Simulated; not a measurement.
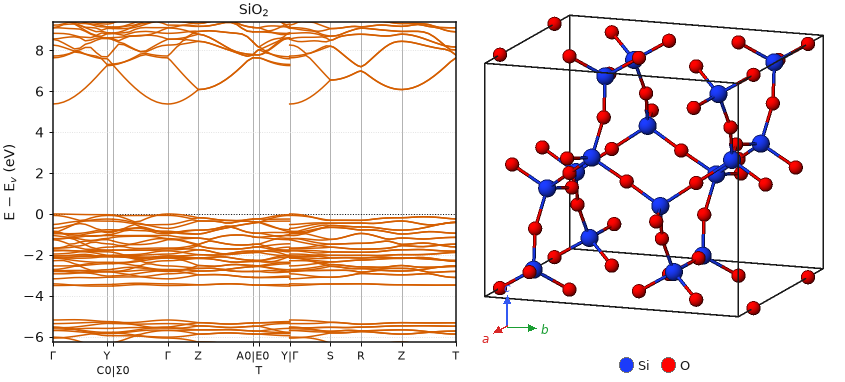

Band structure, beside the structure. Energies are counted from the top of the valence band.

The input:

```
crystal:
  lattice:
    - [4.5192470739, -5.0582375243, 0.0]
    - [4.5192470739, 5.0582375243, 0.0]
    - [0.0, 0.0, 8.924846775]
  atoms:
    - { symbol: Si, position: [0.3050604614, 0.0344566448, 0.9078262555] }
    - { symbol: Si, position: [0.4655433552, 0.1949395386, 0.5921737445] }
    - { symbol: Si, position: [0.0344566448, 0.3050604614, 0.0921737445] }
    - { symbol: Si, position: [0.1949395386, 0.4655433552, 0.4078262555] }
    - { symbol: Si, position: [0.9655433552, 0.6949395386, 0.9078262555] }
    - { symbol: Si, position: [0.6949395386, 0.9655433552, 0.0921737445] }
    - { symbol: Si, position: [0.8050604614, 0.5344566448, 0.5921737445] }
    - { symbol: Si, position: [0.5344566448, 0.8050604614, 0.4078262555] }
    - { symbol: O, position: [0.8219291482, 0.8219291482, 0.0] }
    - { symbol: O, position: [0.6353246511, 0.8646753489, 0.25] }
    - { symbol: O, position: [0.6780708518, 0.6780708518, 0.5] }
    - { symbol: O, position: [0.3240724238, 0.6759275762, 0.3799516886] }
    - { symbol: O, position: [0.1353246511, 0.3646753489, 0.25] }
    - { symbol: O, position: [0.8646753489, 0.6353246511, 0.75] }
    - { symbol: O, position: [0.1780708518, 0.1780708518, 0.0] }
    - { symbol: O, position: [0.3646753489, 0.1353246511, 0.75] }
    - { symbol: O, position: [0.0, 0.5, 0.0] }
    - { symbol: O, position: [0.1759275762, 0.8240724238, 0.8799516886] }
    - { symbol: O, position: [0.6759275762, 0.3240724238, 0.6200483114] }
    - { symbol: O, position: [0.8240724238, 0.1759275762, 0.1200483114] }
    - { symbol: O, position: [0.3219291482, 0.3219291482, 0.5] }
    - { symbol: O, position: [0.5, 0.0, 0.0] }
    - { symbol: O, position: [0.0, 0.5, 0.5] }
    - { symbol: O, position: [0.5, 0.0, 0.5] }
basis:
  ecutwfc: 420
kpoints:
  mp_grid: { grid: [4, 4, 4] }
  band_path:
    path:
      - [[0.0, 0.0, 0.0], [-0.5, 0.5, 0.0], [-0.44956011, 0.55043989, 0.0]]
      - [[0.44956011, 0.44956011, 0.0], [0.0, 0.0, 0.0], [0.0, 0.0, 0.5], [0.44956011, 0.44956011, 0.5]]
      - [[-0.44956011, 0.55043989, 0.5], [-0.5, 0.5, 0.5], [-0.5, 0.5, 0.0]]
      - [[0.0, 0.0, 0.0], [0.0, 0.5, 0.0], [0.0, 0.5, 0.5], [0.0, 0.0, 0.5], [-0.5, 0.5, 0.5]]
    npoints: 10
hamiltonian:
  xc: lda
scf:
  occupations: { method: gaussian, width: 0.02 }
  n_extra_bands: 60
output:
  forces: true
  stress: true
  eigenvalues: true
  populations: true
  dos: { projected: true, de: 0.02, nscf_kmesh: { grid: [6, 6, 6] } }
  bader: false
  write_density: true
  write_potential: true
  elf: true
  volumetric_format: npy
```

Run as:
```bash
dft run input.yaml --threads 4 --pin off --max-ram 10240MiB --backend cpu --events-out ev --progress --plain --runs-dir out
```

Read off the fundamental gap and say whether it is direct.

Answer. The material is gapped. The gap along this path is 5.38 eV and direct: both edges lie at Γ.

How much do the top valence band and the lowest conduction band disperse along the path?

Answer. The top valence band spans 0.3 eV and the lowest conduction band 2.3 eV; the flat valence band points to heavy, poorly mobile holes.

The LDA single point behind this (24 atoms in its input) needed 3.2 min (wall time) on 4 threads of Intel Xeon at 2.5 GHz (Skylake/Cascade Lake), with a peak memory of 3.3 GiB. The host was shared, so the time is rough. The program was a development build.
